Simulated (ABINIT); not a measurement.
# Optical-spectrum calculation, with input and output: Bi (part 2 of 2)

Bi (Im-3m, 1 atom in the cell); Kohn-Sham DFT of a periodic cell, PBEsol, PseudoDojo NC SR PBEsol v0.4.1 standard, no spin polarisation (ABINIT 10.8.3); cutoff 789.13 eV, 12×12×12 k-mesh, methfessel-paxton of 0.1 eV. The structure derives from a Materials Project entry.

Geometry of the input (Å; fractional positions):
```
-1.9814  1.9814  1.9814
1.9814  -1.9814  1.9814
1.9814  1.9814  -1.9814
Bi 0.0000  0.0000  0.0000
```

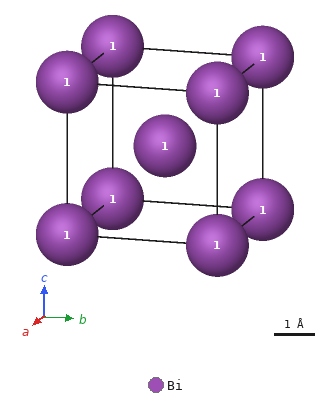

*The structure as given in the input (spheres-only view of the cell 2 times as large as that of the calculation, set on its symmetry axes, seen slightly off an axis; atoms are numbered from 1 in the order of the input). An atom can appear more than once, as a periodic image.*

Log, continued:
```
--- !ResultsGS
iteration_state: {dtset: 1, }
comment   : Summary of ground state results
lattice_vectors:
- [ -3.7443610,   3.7443610,   3.7443610, ]
- [  3.7443610,  -3.7443610,   3.7443610, ]
- [  3.7443610,   3.7443610,  -3.7443610, ]
lattice_lengths: [   6.48542,    6.48542,    6.48542, ]
lattice_angles: [109.471, 109.471, 109.471, ] # degrees, (23, 13, 12)
lattice_volume:   2.0998736E+02
convergence: {deltae: -1.052E-12, res2:  2.443E-13, residm:  4.709E-05, diffor: null, }
etotal    :  -8.19246036E+01
entropy   :   0.00000000E+00
fermie    :   2.29889495E-01
cartesian_stress_tensor: # hartree/bohr^3
- [  9.80120641E-05,   0.00000000E+00,   0.00000000E+00, ]
- [  0.00000000E+00,   9.80120641E-05,   0.00000000E+00, ]
- [  0.00000000E+00,   0.00000000E+00,   9.80120641E-05, ]
pressure_GPa:  -2.8836E+00
xred      :
- [  0.0000E+00,   0.0000E+00,   0.0000E+00, Bi]
cartesian_forces: # hartree/bohr
- [ -0.00000000E+00,  -0.00000000E+00,  -0.00000000E+00, ]
force_length_stats: {min:   0.00000000E+00, max:   0.00000000E+00, mean:   0.00000000E+00, }
...

 Integrated electronic density in atomic spheres:
 ------------------------------------------------
 Atom  Sphere_radius  Integrated_density
    1        2.00000         10.69830957
================================================================================

 ----iterations are completed or convergence reached----

 Mean square residual over all n,k,spin=   19.713E-08; max=  47.090E-06
 reduced coordinates (array xred) for    1 atoms
       0.000000000000      0.000000000000      0.000000000000
 rms dE/dt=  0.0000E+00; max dE/dt=  0.0000E+00; dE/dt below (all hartree)
    1       0.000000000000      0.000000000000      0.000000000000

 cartesian coordinates (angstrom) at end:
    1      0.00000000000000     0.00000000000000     0.00000000000000

 cartesian forces (hartree/bohr) at end:
    1     -0.00000000000000    -0.00000000000000    -0.00000000000000
 frms,max,avg= 0.0000000E+00 0.0000000E+00   0.000E+00  0.000E+00  0.000E+00 h/b

 cartesian forces (eV/Angstrom) at end:
    1     -0.00000000000000    -0.00000000000000    -0.00000000000000
 frms,max,avg= 0.0000000E+00 0.0000000E+00   0.000E+00  0.000E+00  0.000E+00 e/A
 length scales=  1.889726125908  1.889726125908  1.889726125908 bohr
              =  1.000000000000  1.000000000000  1.000000000000 angstroms
 Fermi (or HOMO) energy (hartree) =   0.22989   Average Vxc (hartree)=  -0.39583
 Eigenvalues (hartree) for nkpt= 112  k points:
 kpt#   1, nband= 12, wtk=  0.00231, kpt= -0.0208 -0.0208  0.0625 (reduced coord)
  -0.61656   -0.61656   -0.61633   -0.61181   -0.61181   -0.26822    0.39393    0.41217
   0.41217    0.57568    0.60402    0.60402
      occupation numbers for kpt#   1
   2.00000    2.00000    2.00000    2.00000    2.00000    2.00000    0.00000    0.00000
   0.00000    0.00000    0.00000    0.00000
 prteigrs : prtvol=0 or 1, do not print more k-points.

--- !EnergyTerms
iteration_state     : {dtset: 1, }
comment             : Components of total free energy in Hartree
kinetic             :  3.90929919581688E+01
hartree             :  1.52837958901082E+01
xc                  : -2.14666957418700E+01
Ewald energy        : -5.46707112923081E+01
psp_core            :  3.06452579857087E+00
local_psp           : -4.79889428233575E+01
non_local_psp       : -1.52395480134320E+01
internal            : -8.19245842241197E+01
'-kT*entropy'       : -1.93538759850477E-05
total_energy        : -8.19246035779957E+01
total_energy_eV     : -2.22928203100972E+03
band_energy         : -6.05793642471879E+00
...

 Cartesian components of stress tensor (hartree/bohr^3)
  sigma(1 1)=  9.80120641E-05  sigma(3 2)=  0.00000000E+00
  sigma(2 2)=  9.80120641E-05  sigma(3 1)=  0.00000000E+00
  sigma(3 3)=  9.80120641E-05  sigma(2 1)=  0.00000000E+00

-Cartesian components of stress tensor (GPa)         [Pressure= -2.8836E+00 GPa]
- sigma(1 1)=  2.88361448E+00  sigma(3 2)=  0.00000000E+00
- sigma(2 2)=  2.88361448E+00  sigma(3 1)=  0.00000000E+00
- sigma(3 3)=  2.88361448E+00  sigma(2 1)=  0.00000000E+00

================================================================================
== DATASET  2 ==================================================================

--- !DatasetInfo
iteration_state: {dtset: 2, }
dimensions: {natom: 1, nkpt: 112, mband: 18, nsppol: 1, nspinor: 1, nspden: 1, mpw: 1587, }
cutoff_energies: {ecut:  29.0, pawecutdg:  -1.0, }
electrons: {nelect:   1.50000000E+01, charge:   0.00000000E+00, occopt:   6.00000000E+00, tsmear:   3.67493000E-03, }
meta: {optdriver: 0, ionmov: 0, optcell: 0, iscf: -3, paral_kgb: 0, }
...

 mkfilename : getden/=0, take file _DEN from output of DATASET   1.

 Real(R)+Recip(G) space primitive vectors, cartesian coordinates (Bohr,Bohr^-1):
 R(1)= -3.7443610  3.7443610  3.7443610  G(1)=  0.0000000  0.1335341  0.1335341
 R(2)=  3.7443610 -3.7443610  3.7443610  G(2)=  0.1335341  0.0000000  0.1335341
 R(3)=  3.7443610  3.7443610 -3.7443610  G(3)=  0.1335341  0.1335341  0.0000000
 Unit cell volume ucvol=  2.0998736E+02 bohr^3
 Angles (23,13,12)=  1.09471221E+02  1.09471221E+02  1.09471221E+02 degrees

 getcut: wavevector=  0.0000  0.0000  0.0000  ngfft=  32  32  32
         ecut(hartree)=     29.000   => boxcut(ratio)=   2.03738
--------------------------------------------------------------------------------

================================================================================

--- !BeginCycle
iteration_state: {dtset: 2, }
solver: {iscf: -3, nstep: 120, nline: 4, wfoptalg: 0, }
tolerances: {tolwfr: 1.00E-12, }
...

     iter   Etot(hartree)      deltaE(h)  residm     vres2
 Non-SCF case, kpt    1 ( -0.02083 -0.02083  0.06250), residuals and eigenvalues=
  4.16E-13  1.49E-13  5.04E-13  4.80E-13  5.18E-13  5.36E-13  4.92E-13  6.13E-13
  1.41E-13  2.63E-13  4.76E-13  6.69E-13  3.07E-13  3.76E-13  9.05E-13  2.30E-13
  8.21E-13  4.15E-13
 -6.1656E-01 -6.1656E-01 -6.1633E-01 -6.1181E-01 -6.1181E-01 -2.6822E-01
  3.9393E-01  4.1217E-01  4.1217E-01  5.7568E-01  6.0402E-01  6.0402E-01
  6.2746E-01  6.6857E-01  6.6958E-01  6.6958E-01  7.1563E-01  7.1563E-01
 prteigrs : prtvol=0 or 1, do not print more k-points.

--- !ResultsGS
iteration_state: {dtset: 2, }
comment   : Summary of ground state results
lattice_vectors:
- [ -3.7443610,   3.7443610,   3.7443610, ]
- [  3.7443610,  -3.7443610,   3.7443610, ]
- [  3.7443610,   3.7443610,  -3.7443610, ]
lattice_lengths: [   6.48542,    6.48542,    6.48542, ]
lattice_angles: [109.471, 109.471, 109.471, ] # degrees, (23, 13, 12)
lattice_volume:   2.0998736E+02
convergence: {deltae:  0.000E+00, res2:  0.000E+00, residm:  9.966E-13, diffor:  0.000E+00, }
etotal    :  -8.19246036E+01
entropy   :   0.00000000E+00
fermie    :   2.29889498E-01
cartesian_stress_tensor: null
pressure_GPa: null
xred      :
- [  0.0000E+00,   0.0000E+00,   0.0000E+00, Bi]
cartesian_forces: null
force_length_stats: {min: null, max: null, mean: null, }
...

 Integrated electronic density in atomic spheres:
 ------------------------------------------------
 Atom  Sphere_radius  Integrated_density
    1        2.00000         10.69830952
================================================================================

 ----iterations are completed or convergence reached----

 Mean square residual over all n,k,spin=   44.710E-14; max=  99.660E-14
 reduced coordinates (array xred) for    1 atoms
       0.000000000000      0.000000000000      0.000000000000

 cartesian coordinates (angstrom) at end:
    1      0.00000000000000     0.00000000000000     0.00000000000000
 length scales=  1.889726125908  1.889726125908  1.889726125908 bohr
              =  1.000000000000  1.000000000000  1.000000000000 angstroms
 Eigenvalues (hartree) for nkpt= 112  k points:
 kpt#   1, nband= 18, wtk=  0.00231, kpt= -0.0208 -0.0208  0.0625 (reduced coord)
  -0.61656   -0.61656   -0.61633   -0.61181   -0.61181   -0.26822    0.39393    0.41217
   0.41217    0.57568    0.60402    0.60402    0.62746    0.66857    0.66958    0.66958
   0.71563    0.71563
      occupation numbers for kpt#   1
   2.00000    2.00000    2.00000    2.00000    2.00000    2.00000    0.00000    0.00000
   0.00000    0.00000    0.00000    0.00000    0.00000    0.00000    0.00000    0.00000
   0.00000    0.00000
 prteigrs : prtvol=0 or 1, do not print more k-points.

--- !EnergyTerms
iteration_state     : {dtset: 2, }
comment             : Components of total free energy in Hartree
kinetic             :  3.90929914101737E+01
hartree             :  1.52837958901082E+01
xc                  : -2.14666957418700E+01
Ewald energy        : -5.46707112923081E+01
psp_core            :  3.06452579857087E+00
local_psp           : -4.79889428233575E+01
non_local_psp       : -1.52395476778062E+01
internal            : -8.19245844364889E+01
'-kT*entropy'       : -1.93538753090917E-05
total_energy        : -8.19246037903642E+01
...

--- !EnergyTermsDC
iteration_state     : {dtset: 2, }
comment             : '"Double-counting" decomposition of free energy'
band_energy         : -6.05793631438836E+00
Ewald energy        : -5.46707112923081E+01
psp_core            :  3.06452579857087E+00
xc_dc               : -2.42604624159930E+01
internal            : -8.19245842241185E+01
'-kT*entropy'       : -1.93538753090917E-05
total_energy_dc     : -8.19246035779938E+01
...

================================================================================
== DATASET  3 ==================================================================

--- !DatasetInfo
iteration_state: {dtset: 3, }
dimensions: {natom: 1, nkpt: 112, mband: 14, nsppol: 1, nspinor: 1, nspden: 1, mpw: 1587, }
cutoff_energies: {ecut:  29.0, pawecutdg:  -1.0, }
electrons: {nelect:   1.50000000E+01, charge:   0.00000000E+00, occopt:   6.00000000E+00, tsmear:   3.67493000E-03, }
meta: {optdriver: 8, wfk_task: 7, }
...

 mkfilename : getwfk/=0, take file _WFK from output of DATASET   2.

--------------------------------------------------------------------------------

 Computation of velocity matrix elements (DDK)

 Parameters extracted from the Abinit header:
    ecut:     29.0
    nkpt:    3456
    mband:   18
    nsppol:  1
    nspinor: 1
    useylm:  0
    inclvkb: 2
    bmin: 1, bmax: 18
    Computing diagonal and off-diagonal matrix elements
    Between band index bmin: 1, bmax: 18

== END DATASET(S) ==============================================================
================================================================================

 -outvars: echo values of variables after computation  --------
            acell      1.8897261259E+00  1.8897261259E+00  1.8897261259E+00 Bohr
           etotal1    -8.1924603578E+01
           etotal2    -8.1924603578E+01
           etotal3     0.0000000000E+00
            fcart1    -0.0000000000E+00 -0.0000000000E+00 -0.0000000000E+00
            fcart3     0.0000000000E+00  0.0000000000E+00  0.0000000000E+00
            rprim     -1.9814305318E+00  1.9814305318E+00  1.9814305318E+00
                       1.9814305318E+00 -1.9814305318E+00  1.9814305318E+00
                       1.9814305318E+00  1.9814305318E+00 -1.9814305318E+00
           strten1     9.8012064060E-05  9.8012064060E-05  9.8012064060E-05
                       0.0000000000E+00  0.0000000000E+00  0.0000000000E+00
           strten3     0.0000000000E+00  0.0000000000E+00  0.0000000000E+00
                       0.0000000000E+00  0.0000000000E+00  0.0000000000E+00
 Calculation completed.
```

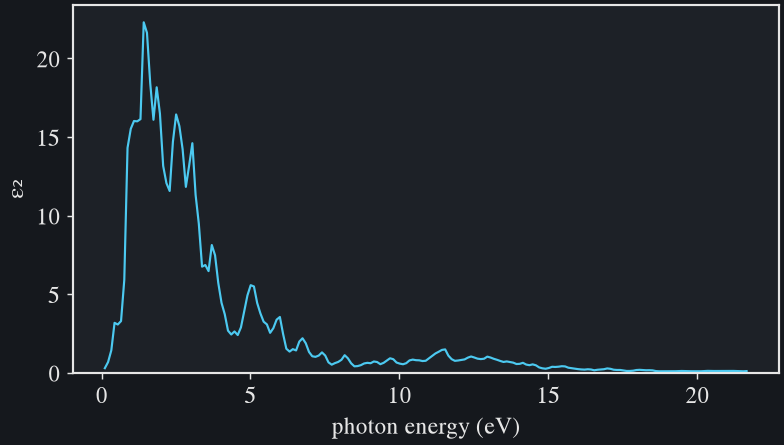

*Imaginary part of the dielectric function (first component that the program prints).*

The highest peak, 22.3, lies at 1.42 eV.

Results in brief:

| quantity | value |
| --- | --- |
| outcome | converged |
| space group (tolerance 0.01 Å) | Im-3m (229) |
| electrons treated | 15 |
| free energy | −2229.2820 eV |
| Fermi energy | 6.256 eV |
| pressure | −2.88 GPa |
| largest force (length of the vector) | under 0.001 eV/Å |

Notes:

Points of doubt noted for this run: no intraband term. Spin–orbit coupling is left out, which matters for Bi.

Hardware: one thread of Arm Neoverse V1. The host was shared with other jobs.
